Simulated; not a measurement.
# Run report: MoSe2, geometry relaxation (part 2 of 2)

MoSe2 (P-3m1, 6 atoms in the cell); DFT PBE+D3(BJ), scalar-relativistic, plane waves, PAW; cutoff 420 eV, 12×12×2 k-mesh, Gaussian smearing of 0.02 eV. The structure derives from a Materials Project entry. The run did not end well.

Geometry of the input (Å; fractional positions):
```
3.3211  0.0000  0.0000
-1.6605  2.8761  0.0000
0.0000  0.0000  22.8938
Mo 0.6667  0.3333  0.1480
Mo 0.3333  0.6667  0.8520
Se 0.3333  0.6667  0.2202
Se 0.6667  0.3333  0.9242
Se 0.3333  0.6667  0.0758
Se 0.6667  0.3333  0.7798
```

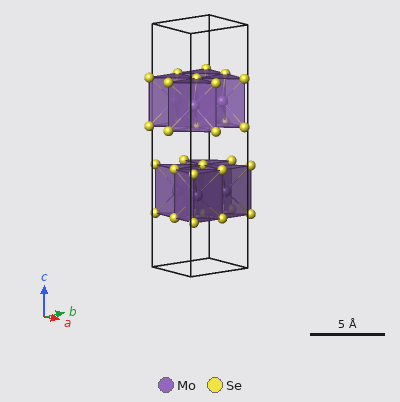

The geometry at step 10 of the log (polyhedral view of the 2 × 2 repeat of the cell, with the vacuum cut short, seen slightly off an axis; polyhedra are completed across the faces of the cell).

### Output, continued
```
SCF iter   1: F=—  HF=-31794.901682 eV  |F-HF|=—  |Δ(HF+E_count)|=         —  Δρ=1.05e-2  dr2=1.50e-1  ethr=1.63e-4  ⟨swp⟩=2.1  Hψ=10651  notcnv=0
preconditioner: auto → Resta (q_TF=auto, 2.501 Å⁻¹)  ε∞=5.4  [insulator: Δε(μ)=1.100 eV  Ē_g=8.528 eV  σ=0.020 eV  W_gap=1.00  n_scr=54 (ndim 8)  ℏωp=17.9 eV  f_vac=0.254  D(μ)=0.00/eV (n_scr^D=0)  ε∞_Penn≈5.4  vacuum switching on, ρ_ref=5.3e-3 e/Å³]
SCF iter   2: F=—  HF=-31794.881423 eV  |F-HF|=—  |Δ(HF+E_count)|=   2.03e-2  Δρ=5.53e-3  dr2=3.94e-2  ethr=1.63e-4  ⟨swp⟩=2.1  Hψ=2619  notcnv=0
SCF iter   3: F=—  HF=-31794.877428 eV  |F-HF|=—  |Δ(HF+E_count)|=   3.99e-3  Δρ=3.01e-3  dr2=1.34e-2  ethr=4.28e-5  ⟨swp⟩=3.0  Hψ=3262  notcnv=0
SCF iter   4: F=—  HF=-31794.876319 eV  |F-HF|=—  |Δ(HF+E_count)|=   1.11e-3  Δρ=5.17e-4  dr2=7.07e-4  ethr=1.46e-5  ⟨swp⟩=2.3  Hψ=3387  notcnv=0
SCF iter   5: F=—  HF=-31794.876258 eV  |F-HF|=—  |Δ(HF+E_count)|=   6.06e-5  Δρ=2.42e-4  dr2=2.80e-4  ethr=7.69e-7  ⟨swp⟩=2.1  Hψ=3956  notcnv=0
SCF iter   6: F=—  HF=-31794.876145 eV  |F-HF|=—  |Δ(HF+E_count)|=   1.13e-4  Δρ=7.76e-5  dr2=3.37e-5  ethr=3.05e-7  ⟨swp⟩=2.0  Hψ=2571  notcnv=0
SCF iter   7: F=—  HF=-31794.876142 eV  |F-HF|=—  |Δ(HF+E_count)|=   3.13e-6  Δρ=4.96e-5  dr2=1.80e-5  ethr=3.66e-8  ⟨swp⟩=2.0  Hψ=3711  notcnv=0
SCF iter   8: F=—  HF=-31794.876141 eV  |F-HF|=—  |Δ(HF+E_count)|=   1.15e-6  Δρ=1.74e-5  dr2=6.06e-7  ethr=6.52e-10  ⟨swp⟩=6.3  Hψ=10271  notcnv=0
SCF iter   9: F=-31794.876141 eV  HF=-31794.876141 eV  |F-HF|=3.95e-9  |Δ(HF+E_count)|=   1.60e-8  Δρ=3.72e-6  dr2=3.42e-8  ethr=6.52e-10  ⟨swp⟩=6.3  Hψ=8395  notcnv=0
SCF 20 converged in 9 iterations: F = -31794.876141 eV  dr2 = 3.42e-8
relax step  20: F+E_penalty+E_count = -31794.87614115 eV  Δ(F+E_penalty+E_count) = -9.899e-3 eV  max|allowed force component| = 7.313e-2 eV/Å  Δτ_max = 0.1978 Å  P = +0.199 GPa  Ω = 155.010 Å³  energy of the carried Pulay correction = +5.571e-3 eV  (9 SCF iters, dr2 threshold 6.00e-7 eV, accepted)
Crystal: 6 atoms, lattice volume = 150.399 Å³
Basis set: ecut = 420 eV, 3005 PW (Γ), exchange–correlation on 48×48×320 points (8 copies of the dense FFT grid, shifted against one another)
iter 1 solved again at ethr=1.42e-4 eV; its pass at ethr=3.10e-3 eV (dr2=1.31e-1 eV) is discarded
SCF iter   1: F=—  HF=-31794.907770 eV  |F-HF|=—  |Δ(HF+E_count)|=         —  Δρ=9.54e-3  dr2=1.31e-1  ethr=1.42e-4  ⟨swp⟩=2.1  Hψ=10837  notcnv=0
preconditioner: auto → Resta (q_TF=auto, 2.514 Å⁻¹)  ε∞=5.5  [insulator: Δε(μ)=1.037 eV  Ē_g=8.525 eV  σ=0.020 eV  W_gap=1.00  n_scr=54 (ndim 8)  ℏωp=18.2 eV  f_vac=0.233  D(μ)=0.00/eV (n_scr^D=0)  ε∞_Penn≈5.5  vacuum switching on, ρ_ref=5.3e-3 e/Å³]
SCF iter   2: F=—  HF=-31794.890763 eV  |F-HF|=—  |Δ(HF+E_count)|=   1.70e-2  Δρ=5.04e-3  dr2=3.31e-2  ethr=1.42e-4  ⟨swp⟩=2.0  Hψ=2647  notcnv=0
SCF iter   3: F=—  HF=-31794.887475 eV  |F-HF|=—  |Δ(HF+E_count)|=   3.29e-3  Δρ=2.82e-3  dr2=1.10e-2  ethr=3.60e-5  ⟨swp⟩=3.1  Hψ=3487  notcnv=0
SCF iter   4: F=—  HF=-31794.886521 eV  |F-HF|=—  |Δ(HF+E_count)|=   9.54e-4  Δρ=4.84e-4  dr2=5.64e-4  ethr=1.20e-5  ⟨swp⟩=2.1  Hψ=3271  notcnv=0
SCF iter   5: F=—  HF=-31794.886518 eV  |F-HF|=—  |Δ(HF+E_count)|=   2.22e-6  Δρ=2.22e-4  dr2=2.37e-4  ethr=6.13e-7  ⟨swp⟩=2.0  Hψ=3877  notcnv=0
SCF iter   6: F=—  HF=-31794.886413 eV  |F-HF|=—  |Δ(HF+E_count)|=   1.05e-4  Δρ=7.79e-5  dr2=3.28e-5  ethr=2.58e-7  ⟨swp⟩=2.0  Hψ=2800  notcnv=0
Step cancelled. What follows is not a result of the run: it is the report of the last solve that finished, which converged after 9 SCF iterations.
Free energy (F): -31794.876141 eV
Harris-Foulkes:  -31794.876141 eV  (|F-HF|=3.95e-9)
Internal energy: -31794.876141 eV  (E = F + TS)
E sigma→0 (E₀):  -31794.876141 eV
Fermi energy:    9.072075 eV
--- Per-component energies (eV) ---
  E_band       = -1977.107924
  E_kinetic    = 1360.221502
  E_local      = -28047.399686  (includes V_loc(G=0)·N_el)
  E_nonlocal   = -2095.691251
  E_hartree    = 13536.528341
  E_xc         = -786.226577
  E_vxc        = -854.046053  (∫ρ·V_xc dr)
  E_paw        = -14048.424867  (= ΣΔE_a)
  E_vpaw       = 586.758854  (= ΣTr[D̂ρ^β])
  E_aug_tail   = -0.001207  (compensation charges beyond the density's cutoff)
  E_ewald      = -1711.374526
  E_disp       = -2.507870  (pairwise vdW)
  E_smearing   = -0.000000  (= −TS)
  E_closure    = -0.000000  (closes the sum)
  Σ components = -31794.876141   (vs F -31794.876141, Δ=0.00e0)
--- Forces (eV/Å), atoms counted from 1 ---
  atom   1  Mo     0.00000000    -0.00000000     0.00658752
  atom   2  Mo    -0.00000000     0.00000000    -0.00658752
  atom   3  Se    -0.00000000     0.00000000     0.07312973
  atom   4  Se     0.00000000    -0.00000000     0.06385887
  atom   5  Se    -0.00000000     0.00000000    -0.06385887
  atom   6  Se     0.00000000    -0.00000000    -0.07312973
  max |Σ_I F_I| component: 1.16e-18 eV/Å
--- Stress (GPa, compression-positive) ---
        0.155054      -0.000000       0.000000
       -0.000000       0.155054       0.000000
        0.000000       0.000000       0.236183
  P = ⅓ Tr σ = 0.1821 GPa (1.821 kbar)
--- Band table (eV; the first three rows and the last of 38) ---
  k-point 0: bands = ["-52.5424", "-52.5424", "-39.1518", "-39.1518", "-39.1517", "-39.1517", "-39.1336", "-39.1336", "-39.1336", "-39.1336", "-39.1162", "-39.1162", "-39.1157", "-39.1157", "-39.1018", "-39.1015", "-39.0915", "-39.0915", "-39.0915", "-39.0915", "-39.0748", "-39.0748", "-26.7087", "-26.7086", "-26.5076", "-26.5076", "-26.5075", "-26.5075", "-6.1795", "-5.9877", "-5.1816", "-4.9258", "2.3725", "3.0330", "5.7026", "6.1365", "6.1365", "6.1468", "6.1468", "6.9486", "7.1301", "7.1301", "7.1599", "7.1599", "7.7352", "8.5149", "11.1478", "11.1478", "11.2035", "11.2035", "11.3690", "11.3690", "11.4801", "11.4801", "12.7276", "14.2232"]
  k-point 1: bands = ["-52.5424", "-52.5424", "-39.1518", "-39.1518", "-39.1517", "-39.1517", "-39.1336", "-39.1336", "-39.1336", "-39.1336", "-39.1162", "-39.1162", "-39.1157", "-39.1157", "-39.1018", "-39.1015", "-39.0915", "-39.0915", "-39.0915", "-39.0915", "-39.0748", "-39.0748", "-26.7087", "-26.7086", "-26.5076", "-26.5076", "-26.5076", "-26.5076", "-6.1795", "-5.9877", "-5.1815", "-4.9259", "2.3739", "3.0303", "5.7142", "6.1365", "6.1365", "6.1468", "6.1468", "6.9199", "7.1301", "7.1301", "7.1599", "7.1599", "7.7573", "8.5117", "11.1478", "11.1478", "11.2034", "11.2034", "11.3690", "11.3690", "11.4800", "11.4800", "12.7753", "13.9521"]
  k-point 2: bands = ["-52.5407", "-52.5407", "-39.1518", "-39.1517", "-39.1515", "-39.1514", "-39.1336", "-39.1336", "-39.1333", "-39.1333", "-39.1162", "-39.1162", "-39.1158", "-39.1158", "-39.1017", "-39.1013", "-39.0916", "-39.0916", "-39.0915", "-39.0915", "-39.0747", "-39.0747", "-26.7046", "-26.7045", "-26.5263", "-26.5263", "-26.5118", "-26.5118", "-6.0816", "-5.8908", "-5.1238", "-4.8747", "2.4900", "3.1501", "5.5487", "5.8806", "5.8986", "6.2323", "6.2469", "6.4651", "6.9675", "7.0011", "7.1759", "7.4151", "7.7423", "8.3980", "10.9145", "10.9203", "10.9959", "11.0685", "11.1622", "11.3124", "11.3294", "11.3902", "12.9439", "14.6822"]
  k-point 37: bands = ["-52.5143", "-52.5143", "-39.1492", "-39.1492", "-39.1489", "-39.1489", "-39.1311", "-39.1311", "-39.1307", "-39.1307", "-39.1177", "-39.1171", "-39.1167", "-39.1167", "-39.0992", "-39.0992", "-39.0929", "-39.0929", "-39.0922", "-39.0922", "-39.0723", "-39.0723", "-26.7153", "-26.7153", "-26.6809", "-26.6809", "-26.6396", "-26.6396", "-3.9607", "-3.9607", "-3.8833", "-3.8833", "3.0544", "3.1843", "3.5985", "3.5985", "4.1156", "4.2949", "4.7166", "4.7166", "5.2705", "5.2705", "6.1253", "6.1253", "8.1869", "8.3083", "9.8216", "9.8216", "10.4900", "11.0761", "11.3732", "11.3732", "12.6999", "12.6999", "14.4926", "15.3092"]
End of that report.
Error: SIGTERM received: cancelled by the caller after 6 completed SCF iterations
```

### Trajectory as extended XYZ (Å, eV, eV/Å), 20 frames, from step=1 to step=20
```
6
Lattice="3.3211 0.0000 0.0000 -1.6605 2.8761 0.0000 0.0000 0.0000 22.8938" Properties=species:S:1:pos:R:3:forces:R:3 step=1 energy=-31794.77291 pressure_GPa=-0.84
Mo    1.6605    0.9587    3.3891    0.0000   0.0000  -0.0541
Mo    0.0000    1.9174   19.5047    0.0000   0.0000   0.0541
Se    0.0000    1.9174    5.0421    0.0000   0.0000   0.1265
Se    1.6605    0.9587   21.1594    0.0000   0.0000   0.2020
Se    0.0000    1.9174    1.7345    0.0000   0.0000  -0.2020
Se    1.6605    0.9587   17.8517    0.0000   0.0000  -0.1265
6
Lattice="3.2206 0.0000 0.0000 -1.6103 2.7891 0.0000 0.0000 0.0000 22.5844" Properties=species:S:1:pos:R:3:forces:R:3 step=2 energy=-31794.76097 pressure_GPa=0.29 accepted=F
Mo    1.6103    0.9297    3.2433    0.0000   0.0000  -0.0040
Mo    0.0000    1.8594   19.3411    0.0000   0.0000   0.0040
Se    0.0000    1.8594    4.9658    0.0000   0.0000  -0.4187
Se    1.6103    0.9297   21.0639    0.0000   0.0000  -0.4136
Se    0.0000    1.8594    1.5205    0.0000   0.0000   0.4136
Se    1.6103    0.9297   17.6186    0.0000   0.0000   0.4187
6
Lattice="3.2835 0.0000 0.0000 -1.6417 2.8436 0.0000 0.0000 0.0000 22.6264" Properties=species:S:1:pos:R:3:forces:R:3 step=3 energy=-31794.82611 pressure_GPa=-0.24
Mo    1.6417    0.9479    3.2965    0.0000   0.0000  -0.0320
Mo    0.0000    1.8957   19.3299    0.0000   0.0000   0.0320
Se    0.0000    1.8957    4.9704    0.0000   0.0000  -0.0037
Se    1.6417    0.9479   21.0045    0.0000   0.0000   0.0546
Se    0.0000    1.8957    1.6219    0.0000   0.0000  -0.0546
Se    1.6417    0.9479   17.6560    0.0000   0.0000   0.0037
6
Lattice="3.2781 0.0000 0.0000 -1.6391 2.8389 0.0000 0.0000 0.0000 22.3422" Properties=species:S:1:pos:R:3:forces:R:3 step=4 energy=-31794.83791 pressure_GPa=-0.02
Mo    1.6391    0.9463    3.1834    0.0000   0.0000  -0.0076
Mo    0.0000    1.8926   19.1588    0.0000   0.0000   0.0076
Se    0.0000    1.8926    4.8597    0.0000   0.0000  -0.0135
Se    1.6391    0.9463   20.8355    0.0000   0.0000  -0.0304
Se    0.0000    1.8926    1.5068    0.0000   0.0000   0.0304
Se    1.6391    0.9463   17.4826    0.0000   0.0000   0.0135
6
Lattice="3.2782 0.0000 0.0000 -1.6391 2.8390 0.0000 0.0000 0.0000 22.2780" Properties=species:S:1:pos:R:3:forces:R:3 step=5 energy=-31794.83767 pressure_GPa=0.21 accepted=F
Mo    1.6391    0.9463    3.1829    0.0000   0.0000   0.0246
Mo    0.0000    1.8927   19.0951    0.0000   0.0000  -0.0246
Se    0.0000    1.8927    4.8555    0.0000   0.0000   0.0514
Se    1.6391    0.9463   20.7655    0.0000   0.0000   0.0723
Se    0.0000    1.8927    1.5125    0.0000   0.0000  -0.0723
Se    1.6391    0.9463   17.4226    0.0000   0.0000  -0.0514
6
Lattice="3.2796 0.0000 0.0000 -1.6398 2.8402 0.0000 0.0000 0.0000 22.3325" Properties=species:S:1:pos:R:3:forces:R:3 step=6 energy=-31794.83805 pressure_GPa=-0.00
Mo    1.6398    0.9467    3.1859    0.0000   0.0000   0.0010
Mo    0.0000    1.8935   19.1466    0.0000   0.0000  -0.0010
Se    0.0000    1.8935    4.8607    0.0000   0.0000   0.0016
Se    1.6398    0.9467   20.8211    0.0000   0.0000  -0.0015
Se    0.0000    1.8935    1.5113    0.0000   0.0000   0.0015
Se    1.6398    0.9467   17.4717    0.0000   0.0000  -0.0016
6
Lattice="3.2793 0.0000 0.0000 -1.6396 2.8399 0.0000 0.0000 0.0000 22.3074" Properties=species:S:1:pos:R:3:forces:R:3 step=7 energy=-31794.83812 pressure_GPa=0.02
Mo    1.6396    0.9466    3.1883    0.0000   0.0000   0.0040
Mo    0.0000    1.8933   19.1192    0.0000   0.0000  -0.0040
Se    0.0000    1.8933    4.8631    0.0000   0.0000   0.0049
Se    1.6396    0.9466   20.7934    0.0000   0.0000   0.0080
Se    0.0000    1.8933    1.5141    0.0000   0.0000  -0.0080
Se    1.6396    0.9466   17.4444    0.0000   0.0000  -0.0049
6
Lattice="3.2789 0.0000 0.0000 -1.6395 2.8396 0.0000 0.0000 0.0000 22.2070" Properties=species:S:1:pos:R:3:forces:R:3 step=8 energy=-31794.83833 pressure_GPa=0.05
Mo    1.6395    0.9465    3.1908    0.0000   0.0000   0.0105
Mo    0.0000    1.8931   19.0162    0.0000   0.0000  -0.0105
Se    0.0000    1.8931    4.8653    0.0000   0.0000   0.0119
Se    1.6395    0.9465   20.6896    0.0000   0.0000   0.0252
Se    0.0000    1.8931    1.5174    0.0000   0.0000  -0.0252
Se    1.6395    0.9465   17.3416    0.0000   0.0000  -0.0119
6
Lattice="3.2782 0.0000 0.0000 -1.6391 2.8390 0.0000 0.0000 0.0000 21.8464" Properties=species:S:1:pos:R:3:forces:R:3 step=9 energy=-31794.83897 pressure_GPa=0.14
Mo    1.6391    0.9463    3.1953    0.0000   0.0000   0.0228
Mo    0.0000    1.8927   18.6510    0.0000   0.0000  -0.0228
Se    0.0000    1.8927    4.8691    0.0000   0.0000   0.0319
Se    1.6391    0.9463   20.3226    0.0000   0.0000   0.0642
Se    0.0000    1.8927    1.5238    0.0000   0.0000  -0.0642
Se    1.6391    0.9463   16.9773    0.0000   0.0000  -0.0319
6
Lattice="3.2777 0.0000 0.0000 -1.6388 2.8386 0.0000 0.0000 0.0000 21.3531" Properties=species:S:1:pos:R:3:forces:R:3 step=10 energy=-31794.83981 pressure_GPa=0.23
Mo    1.6388    0.9462    3.2011    0.0000   0.0000   0.0239
Mo    0.0000    1.8924   18.1521    0.0000   0.0000  -0.0239
Se    0.0000    1.8924    4.8735    0.0000   0.0000   0.0565
Se    1.6388    0.9462   19.8222    0.0000   0.0000   0.0973
Se    0.0000    1.8924    1.5310    0.0000   0.0000  -0.0973
Se    1.6388    0.9462   16.4796    0.0000   0.0000  -0.0565
6
Lattice="3.2777 0.0000 0.0000 -1.6389 2.8386 0.0000 0.0000 0.0000 20.8150" Properties=species:S:1:pos:R:3:forces:R:3 step=11 energy=-31794.84111 pressure_GPa=0.28
Mo    1.6389    0.9462    3.2044    0.0000   0.0000   0.0113
Mo    0.0000    1.8924   17.6107    0.0000   0.0000  -0.0113
Se    0.0000    1.8924    4.8755    0.0000   0.0000   0.0779
Se    1.6389    0.9462   19.2803    0.0000   0.0000   0.1097
Se    0.0000    1.8924    1.5348    0.0000   0.0000  -0.1097
Se    1.6389    0.9462   15.9396    0.0000   0.0000  -0.0779
6
Lattice="3.2768 0.0000 0.0000 -1.6384 2.8378 0.0000 0.0000 0.0000 20.0973" Properties=species:S:1:pos:R:3:forces:R:3 step=12 energy=-31794.84408 pressure_GPa=0.25
Mo    1.6384    0.9459    3.2056    0.0000   0.0000   0.0119
Mo    0.0000    1.8919   16.8917    0.0000   0.0000  -0.0119
Se    0.0000    1.8919    4.8782    0.0000   0.0000   0.0594
Se    1.6384    0.9459   18.5627    0.0000   0.0000   0.0911
Se    0.0000    1.8919    1.5346    0.0000   0.0000  -0.0911
Se    1.6384    0.9459   15.2191    0.0000   0.0000  -0.0594
6
Lattice="3.2817 0.0000 0.0000 -1.6409 2.8421 0.0000 0.0000 0.0000 19.2777" Properties=species:S:1:pos:R:3:forces:R:3 step=13 energy=-31794.84718 pressure_GPa=0.29
Mo    1.6409    0.9474    3.1757    0.0000   0.0000   0.0103
Mo    0.0000    1.8947   16.1021    0.0000   0.0000  -0.0103
Se    0.0000    1.8947    4.8435    0.0000   0.0000   0.1078
Se    1.6409    0.9474   17.7689    0.0000   0.0000   0.1069
Se    0.0000    1.8947    1.5088    0.0000   0.0000  -0.1069
Se    1.6409    0.9474   14.4342    0.0000   0.0000  -0.1078
6
Lattice="3.2808 0.0000 0.0000 -1.6404 2.8412 0.0000 0.0000 0.0000 18.8314" Properties=species:S:1:pos:R:3:forces:R:3 step=14 energy=-31794.84561 pressure_GPa=-0.84 accepted=F
Mo    1.6404    0.9471    3.2040    0.0000   0.0000  -0.0145
Mo    0.0000    1.8942   15.6274    0.0000   0.0000   0.0145
Se    0.0000    1.8942    4.8915    0.0000   0.0000  -0.2100
Se    1.6404    0.9471   17.3159    0.0000   0.0000  -0.2247
Se    0.0000    1.8942    1.5155    0.0000   0.0000   0.2247
Se    1.6404    0.9471   13.9399    0.0000   0.0000   0.2100
6
Lattice="3.2772 0.0000 0.0000 -1.6386 2.8381 0.0000 0.0000 0.0000 18.9969" Properties=species:S:1:pos:R:3:forces:R:3 step=15 energy=-31794.85012 pressure_GPa=0.05
Mo    1.6386    0.9460    3.1759    0.0000   0.0000   0.0060
Mo    0.0000    1.8921   15.8210    0.0000   0.0000  -0.0060
Se    0.0000    1.8921    4.8519    0.0000   0.0000  -0.0026
Se    1.6386    0.9460   17.4967    0.0000   0.0000  -0.0181
Se    0.0000    1.8921    1.5002    0.0000   0.0000   0.0181
Se    1.6386    0.9460   14.1449    0.0000   0.0000   0.0026
6
Lattice="3.2818 0.0000 0.0000 -1.6409 2.8421 0.0000 0.0000 0.0000 18.7788" Properties=species:S:1:pos:R:3:forces:R:3 step=16 energy=-31794.85155 pressure_GPa=-0.05
Mo    1.6409    0.9474    3.2032    0.0000   0.0000   0.0013
Mo    0.0000    1.8947   15.5757    0.0000   0.0000  -0.0013
Se    0.0000    1.8947    4.8763    0.0000   0.0000   0.0210
Se    1.6409    0.9474   17.2481    0.0000   0.0000   0.0362
Se    0.0000    1.8947    1.5307    0.0000   0.0000  -0.0362
Se    1.6409    0.9474   13.9026    0.0000   0.0000  -0.0210
6
Lattice="3.2794 0.0000 0.0000 -1.6397 2.8401 0.0000 0.0000 0.0000 18.2286" Properties=species:S:1:pos:R:3:forces:R:3 step=17 energy=-31794.85531 pressure_GPa=0.22
Mo    1.6397    0.9467    3.1797    0.0000   0.0000   0.0028
Mo    0.0000    1.8934   15.0489    0.0000   0.0000  -0.0028
Se    0.0000    1.8934    4.8507    0.0000   0.0000   0.0705
Se    1.6397    0.9467   16.7195    0.0000   0.0000   0.0603
Se    0.0000    1.8934    1.5091    0.0000   0.0000  -0.0603
Se    1.6397    0.9467   13.3779    0.0000   0.0000  -0.0705
6
Lattice="3.2791 0.0000 0.0000 -1.6396 2.8398 0.0000 0.0000 0.0000 17.6357" Properties=species:S:1:pos:R:3:forces:R:3 step=18 energy=-31794.86062 pressure_GPa=0.28
Mo    1.6396    0.9466    3.1728    0.0000   0.0000   0.0040
Mo    0.0000    1.8932   14.4630    0.0000   0.0000  -0.0040
Se    0.0000    1.8932    4.8431    0.0000   0.0000   0.0843
Se    1.6396    0.9466   16.1330    0.0000   0.0000   0.0644
Se    0.0000    1.8932    1.5027    0.0000   0.0000  -0.0644
Se    1.6396    0.9466   12.7927    0.0000   0.0000  -0.0843
6
Lattice="3.2790 0.0000 0.0000 -1.6395 2.8397 0.0000 0.0000 0.0000 17.0776" Properties=species:S:1:pos:R:3:forces:R:3 step=19 energy=-31794.86624 pressure_GPa=0.49
Mo    1.6395    0.9466    3.1675    0.0000   0.0000   0.0065
Mo    0.0000    1.8931   13.9100    0.0000   0.0000  -0.0065
Se    0.0000    1.8931    4.8346    0.0000   0.0000   0.1414
Se    1.6395    0.9466   15.5768    0.0000   0.0000   0.1172
Se    0.0000    1.8931    1.5008    0.0000   0.0000  -0.1172
Se    1.6395    0.9466   12.2429    0.0000   0.0000  -0.1414
6
Lattice="3.2785 0.0000 0.0000 -1.6393 2.8393 0.0000 0.0000 0.0000 16.6524" Properties=species:S:1:pos:R:3:forces:R:3 step=20 energy=-31794.87614 pressure_GPa=0.20
Mo    1.6393    0.9464    3.1866    0.0000   0.0000   0.0066
Mo    0.0000    1.8928   13.4659    0.0000   0.0000  -0.0066
Se    0.0000    1.8928    4.8581    0.0000   0.0000   0.0731
Se    1.6393    0.9464   15.1369    0.0000   0.0000   0.0639
Se    0.0000    1.8928    1.5155    0.0000   0.0000  -0.0639
Se    1.6393    0.9464   11.7943    0.0000   0.0000  -0.0731
```

### Outcome

```tsv
quantity	value
outcome	stopped at the time limit
space group (tolerance 0.01 Å)	P-3m1 (164)
final cell	a = 3.279 Å, b = 3.279 Å, c = 16.652 Å, α = 90.00°, β = 90.00°, γ = 120.00°
hardware	1 thread of AMD EPYC (Zen 3), 32 GiB of memory available, shared host
wall time	7.6 min
peak memory	0.75 GiB
```

### What went wrong

The run was cut off by its time limit, so the output is incomplete.
